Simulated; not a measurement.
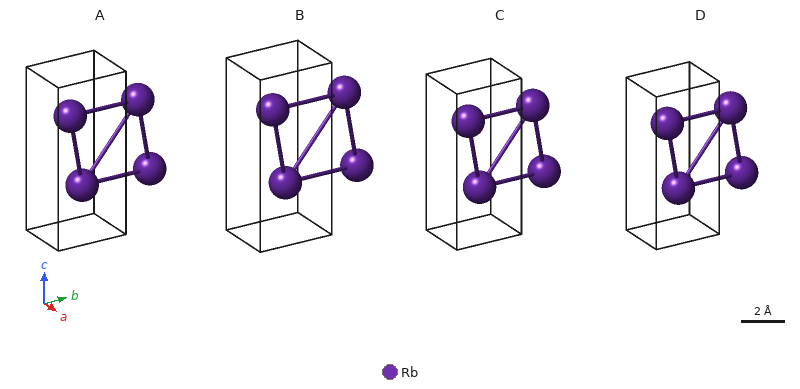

4 geometries from one relaxation of solid Rb (a generated structure, set up in P6_3/mmc), in shuffled order. The picture is a ball-and-stick view of the cell of the calculation, repeated 1 × 2 × 1 with one cell outlined, seen slightly off an axis.

Case: Li → Rb on all its sites, cell and atoms relaxed.

Level of theory: DFT r2SCAN, scalar-relativistic, plane waves, PAW. Settings: plane-wave cutoff 500 eV; k-point mesh 12 × 12 × 6; occupations gaussian; smearing width 0.1 eV; no spin polarisation; cell and atoms relaxed; force threshold 0.01 eV/Å; at most 60 steps.

Order the frames from highest to lowest energy.

D, C, A, B. They are steps 0, 1, 2, 5, at +0.287 eV per cell of the calculation, +0.193 eV per cell of the calculation, +59.4 meV per cell of the calculation relative to the last. The energy falls by 0.287 eV per cell of the calculation in 4 accepted moves (5 points after the start). All forces vanish by symmetry, so only the cell relaxes. The pressure goes from 2.03 to 0.04 GPa. The SCF was repeated once at an unchanged geometry on a basis and grid sized afresh for the cell, which shifted the energy by 4.7 meV per cell of the calculation at most. No atom moves by more than 0.005 Å relative to the cell. Cell: a = b 4.499 → 5.097 Å (+13.3 %), c 7.404 → 8.348 Å (+12.7 %). Volume +44.7 %. Among the contacts that change: Rb–Rb 4.499 → 5.097 Å, Rb–Rb 4.523 → 5.107 Å. The space group stays P6_3/mmc (No. 194).

Time and hardware: the r2SCAN cell relaxation behind this (2 atoms in its input) needed 2 min of wall time on one thread of Arm Neoverse V1, with a peak memory of 0.93 GiB. The command was `dft run input.yaml --threads 1 --pin off --max-ram 2560MiB --backend cpu --events-out ev --progress --plain --runs-dir out`. The host was shared, and the program was a development build.
